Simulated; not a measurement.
HgO

Input

```
crystal:
  lattice:
    - [3.6149867351, 0.0, 0.0]
    - [-1.8074933676, 3.130670347, 0.0]
    - [0.0, 0.0, 8.8353687931]
  atoms:
    - { symbol: Hg, position: [0.2402723, 0.2402723, 0.5] }
    - { symbol: Hg, position: [0.0, 0.7597277, 0.1666666667] }
    - { symbol: Hg, position: [0.7597277, 0.0, 0.8333333333] }
    - { symbol: O, position: [0.54060644, 0.54060644, 0.0] }
    - { symbol: O, position: [0.0, 0.45939356, 0.6666666667] }
    - { symbol: O, position: [0.45939356, 0.0, 0.3333333333] }
basis:
  ecutwfc: 420
kpoints:
  mp_grid: { grid: [9, 9, 4] }
hamiltonian:
  xc: pbe
scf:
  occupations: { method: gaussian, width: 0.02 }
output:
  forces: true
  stress: true
  eigenvalues: true
  write_density: true
  write_potential: true
  elf: true
  volumetric_format: npy
relax:
  adjacent_minimum: "off"
  f_tol: 0.005
  max_steps: 80
  cell: { stress_tol: 0.05 }
```

Launched as:

```sh
dft run input.yaml --threads 4 --pin off --max-ram 10240MiB --backend cpu --events-out ev --progress --plain --runs-dir out
```

Below, planes, directions and counts refer to the conventional cell (a = 3.81 Å, b = 3.81 Å, c = 9.02 Å, α = 90.00°, β = 90.00°, γ = 120.00°).

The fields are those of the run's last geometry, not of the input's.

Space group P3₁21; a structure from a database of computed crystals, not necessarily the ambient phase.

Level of theory: DFT PBE, scalar-relativistic, plane waves, PAW.

What will maps of the valence pseudo-density and electron localisation function show?

Hg–O (2.03 Å): the density is about 0.9 e/Å³ at the midpoint; the ELF peaks at about 0.80 in the valence shell of O, 0.6 Å from its nucleus, and drops to about 0.20 between the two atoms; no shared electron pair shows on this line.

Does the calculation make it a metal, or give it a gap?

It is gapped, with a Kohn–Sham gap of 1.6 eV on the k-point mesh, an upper bound to the gap of this method.

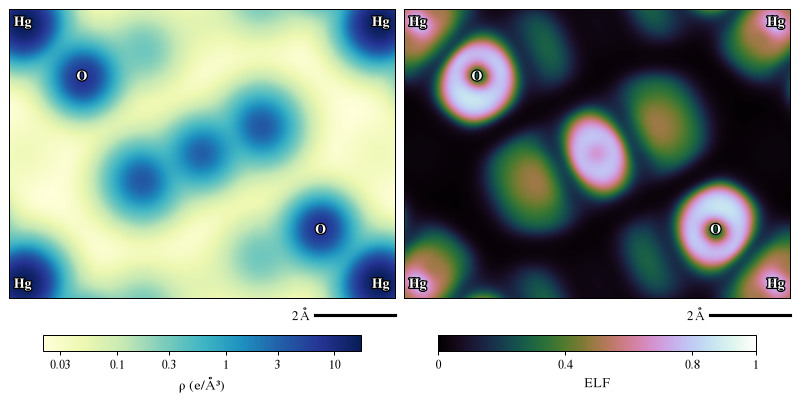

Computed valence pseudo-density and electron localisation function on the (110) plane of the conventional cell, in this order. Atoms just off the plane (Hg, 0.7 Å away and O, 0.5 Å away) can leave unmarked features too.

Core electrons are frozen (PAW), and the valence fields are smoothed inside the atomic spheres.

Time and hardware: the PBE cell relaxation behind this (6 atoms in its input) took 65 s of wall time on 4 threads of Arm Neoverse V2, with a peak memory of 0.52 GiB. The host was shared with other jobs. The program was a development build.
